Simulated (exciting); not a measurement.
## Ta: 6 runs along one coordinate

System: Ta (P6₃/mmc, 2 atoms in the cell).
Method: Kohn-Sham DFT of a periodic cell, PBEsol, all-electron LAPW+lo, shipped species files, no spin polarisation (exciting sodium).

The 6 runs differ only in the geometry, by an even scaling of the cell at fixed fractional positions. The structure derives from a Materials Project entry.

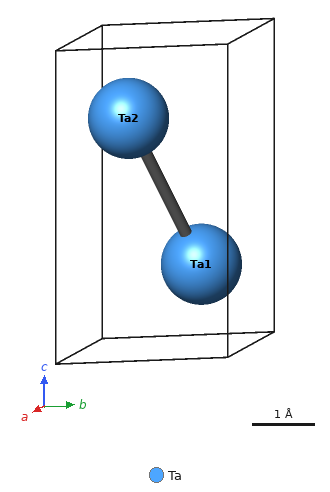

Figure 1. The structure of run 4 (ball-and-stick view of the cell of the calculation, seen slightly off an axis; atoms are numbered from 1 in the order of the input). An atom can appear more than once, as a periodic image.

**Input of run 4**
```
<input>
  <title>Ta</title>
  <structure speciespath="./" tshift="false">
    <crystal scale="1">
      <basevect>5.480908876727 0.000000000000 0.000000000000</basevect>
      <basevect>-2.740454438364 4.746606323076 0.000000000000</basevect>
      <basevect>0.000000000000 0.000000000000 9.762842944775</basevect>
    </crystal>
    <species speciesfile="Ta.xml" rmt="2.3">
      <atom coord="0.333333333300 0.666666666700 0.250000000000"/>
      <atom coord="0.666666666700 0.333333333300 0.750000000000"/>
    </species>
  </structure>
  <groundstate do="fromscratch" ngridk="11 11 5" rgkmax="9" gmaxvr="14" lmaxapw="10" lmaxmat="10" lmaxvr="8" xctype="GGA_PBE_SOL" stype="Fermi Dirac" swidth="0.00183747" nempty="18" ValenceRelativity="iora*" epsengy="1e-05" epspot="1e-05" maxscl="60" tforce="true" outputlevel="normal"/>
</input>
```

Command:
```bash
OMP_NUM_THREADS=1 exciting_smp
```

Lattice vectors (Å) and fractional positions of run 4:
```
   2.900372    0.000000    0.000000
  -1.450186    2.511796    0.000000
   0.000000    0.000000    5.166274
Ta  0.333333  0.666667  0.250000
Ta  0.666667  0.333333  0.750000
```

Run 3 has the same physical settings and fractional positions; its lattice vectors (Å) are:
```
   2.880906    0.000000    0.000000
  -1.440453    2.494938    0.000000
   0.000000    0.000000    5.131600
```

**Results, with one run withheld**

```csv
run,volume per atom (Å³),"free energy per atom, from the lowest run given (meV)"
1,17.689,5.60
2,18.066,0.00
3,18.442,?
4,18.819,16.85
5,19.195,37.96
6,19.571,67.07
```

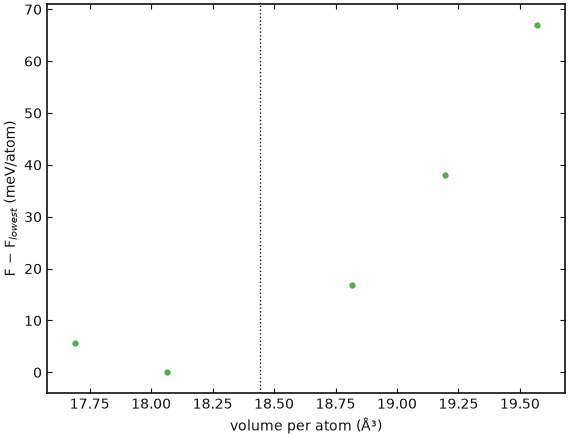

Figure 2. Free energy per atom of the runs given; the dotted line marks run 3.

Estimate the energy of run 3 from the others.

A cubic polynomial in V^(−2/3) (the Birch–Murnaghan form), fitted to the 5 runs given, misses them by at most 0.05 meV per atom. With x = V^(−2/3) − 0.14221 Å⁻², it reads F = 9.8542 − 6919.3 x + 1.2377e+06 x² − 8.3442e+06 x³ (meV per atom). At run 3 it gives 3.94 meV per atom, and the run itself gives 3.95. The fit has its minimum at 18.095 Å³ per atom, where V d²F/dV² gives 193 GPa. Cell shape and fractional positions are held, so this is the stiffness under even scaling; the relaxed bulk modulus wasn't computed.

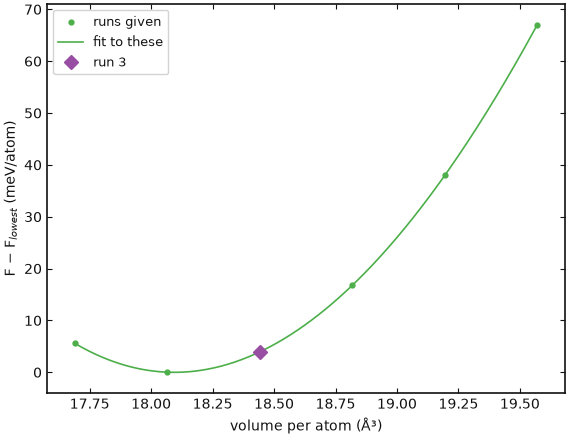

Figure 3. The fit and the withheld run.

**Some lines of the output (run 3)**
```
[...]
 Fermi energy                               :         0.47537891
 DOS at Fermi energy (states/Ha/cell)       :        58.21773940
 Absolute change in total energy   (target) :  0.865534E-04  ( 0.100000E-04)
 Total energy                               :    -31242.93135942
 DOS at Fermi energy (states/Ha/cell)       :        58.21768563
 Absolute change in total energy   (target) :  0.331891E-04  ( 0.100000E-04)
 Total energy                               :    -31242.93136297
 DOS at Fermi energy (states/Ha/cell)       :        58.21769096
 Absolute change in total energy   (target) :  0.355036E-05  ( 0.100000E-04)
 Total energy                               :    -31242.93136278
 DOS at Fermi energy (states/Ha/cell)       :        58.21769117
 Absolute change in total energy   (target) :  0.186137E-06  ( 0.100000E-04)
 Total energy                               :    -31242.93136175
 DOS at Fermi energy (states/Ha/cell)       :        58.21769443
```

Notes: Spin–orbit coupling is left out, which matters for Ta.

Wall times with 2 atoms in the input: PBEsol equation of state (5 runs), 3 to 4.1 min each; PBEsol single point, 3.6 min. They ran on one thread of AMD EPYC 7571. This isn't a like-for-like benchmark. The hosts were shared, so the times are rough.
